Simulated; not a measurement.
```xyz
16
Lattice="12.6028 0.0000 0.0000 0.0000 3.9428 0.0000 -3.7111 0.0000 7.7717" Properties=species:S:1:pos:R:3 pbc="T T T"
In    6.3014    1.9714    0.0000
In    0.0000    0.0000    0.0000
Bi    2.7050    1.9714    2.1384
Bi    9.0064    0.0000    2.1384
Bi    6.1867    1.9714    5.6332
Bi   -0.1147    0.0000    5.6332
S     7.1848    1.9714    2.4627
S     0.8833    0.0000    2.4627
S    10.8216    1.9714    0.4203
S     4.5202    0.0000    0.4203
S     1.7070    1.9714    5.3090
S     8.0084    0.0000    5.3090
S    -1.9298    1.9714    7.3514
S     4.3716    0.0000    7.3514
Cl   -1.8555    1.9714    3.8858
Cl    4.4459    0.0000    3.8858
```

Space group C2/m. Spin-orbit coupling, left out here, splits and shifts the levels of such heavy elements, by tenths of an eV up to several eV. The cell comes from a database of computed structures, not from a measurement.

Computed with DFT r2SCAN, scalar-relativistic, plane waves, PAW.

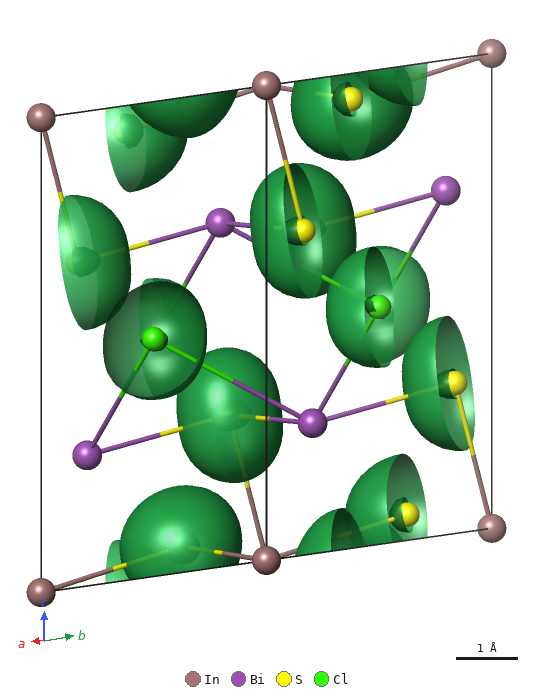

InBi2S4Cl. Density of the Kohn–Sham states from −0.6 to 0.0 eV about the valence-band maximum (the top of the valence band), scaled to one electron a cell: green surface at 0.015 1/Å³, in the conventional cell seen along [110].

In a PAW calculation such maps are meaningful between the atoms, not at the nuclei.

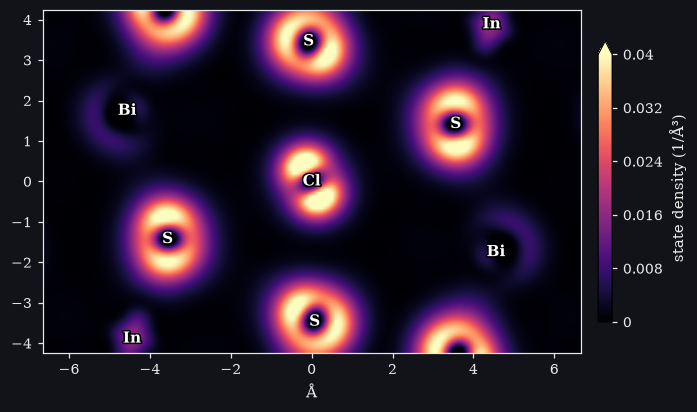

Second picture: a map on the (010) plane of the conventional cell.

Q: What is the character of these states?

A: Löwdin projections on the PAW files' atomic orbitals give S 3p (75 %) and Cl 3p (15 %).
In space (atomic cells sized by Bader volumes) the density divides as S about 75 %, Cl about 15 %, Bi about 10 % and In little.

Run times: of two timed runs behind this (inputs of 8 atoms), the shorter took 2.3 min of wall time and the longer 3.7 min, on 2 threads of Arm Neoverse N1. Launch command: `dft run input.yaml --threads 2 --pin off --max-ram 4096MiB --backend cpu --events-out ev --progress --plain --runs-dir out`. The hosts were shared with other jobs. The program was a development build.
